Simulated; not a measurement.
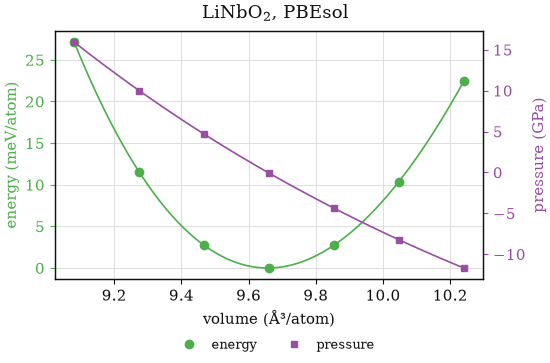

Energy and pressure against volume for LiNbO₂, space group P6_3/mmc (No. 194).

A third-order Birch–Murnaghan fit gives V0 = 9.66 Å³/atom, B0 = 227 GPa and B′ = 4.3. The energy is 27.12 meV/atom at volume 9.08 Å³/atom and 22.42 meV/atom at 10.24 Å³/atom; the lowest computed point is at volume 9.66 Å³/atom (0.00 meV/atom), and no other minimum shows. The pressure falls from 15.93 GPa at volume 9.08 Å³/atom to −11.69 GPa at 10.24 Å³/atom, and changes sign near 9.66 Å³/atom.

How it was computed, with an electronic-structure code: all-electron LAPW DFT, no spin polarisation; energies at scaled volumes of the given cell, shape and fractions fixed, counted from the fit's minimum, third-order Birch-Murnaghan fit. Level: PBEsol.

- k mesh: 10×10×3
- occupations: Fermi–Dirac
- smearing width: 0.05 eV
- potentials: all electron LAPW, scalar relativistic
- program settings: basis error eV/atom 0.001

Starting cell:
```cif
data_structure
_symmetry_space_group_name_H-M 'P 1'
_symmetry_Int_Tables_number 1
_cell_length_a 2.9210
_cell_length_b 2.9210
_cell_length_c 10.4590
_cell_angle_alpha 90.000
_cell_angle_beta 90.000
_cell_angle_gamma 120.000
_cell_volume 77.28
loop_
_atom_site_label
_atom_site_type_symbol
_atom_site_fract_x
_atom_site_fract_y
_atom_site_fract_z
_atom_site_occupancy
Nb1 Nb 0.66667 0.33333 0.25000 1
Nb2 Nb 0.33333 0.66667 0.75000 1
O1 O 0.66667 0.33333 0.87150 1
O2 O 0.33333 0.66667 0.37150 1
O3 O 0.66667 0.33333 0.62850 1
O4 O 0.33333 0.66667 0.12850 1
Li1 Li 0.00000 0.00000 0.50000 1
Li2 Li 0.00000 0.00000 0.00000 1
```

Keep in mind: shape and atomic fractions are frozen while scaling, which makes layered, chain and framework solids too stiff.

The PBEsol equation of state behind this (8 atoms in its input) took 1.7 min of wall time on 4 threads of Arm Neoverse V2. The host was shared with other jobs. The program was a development build.
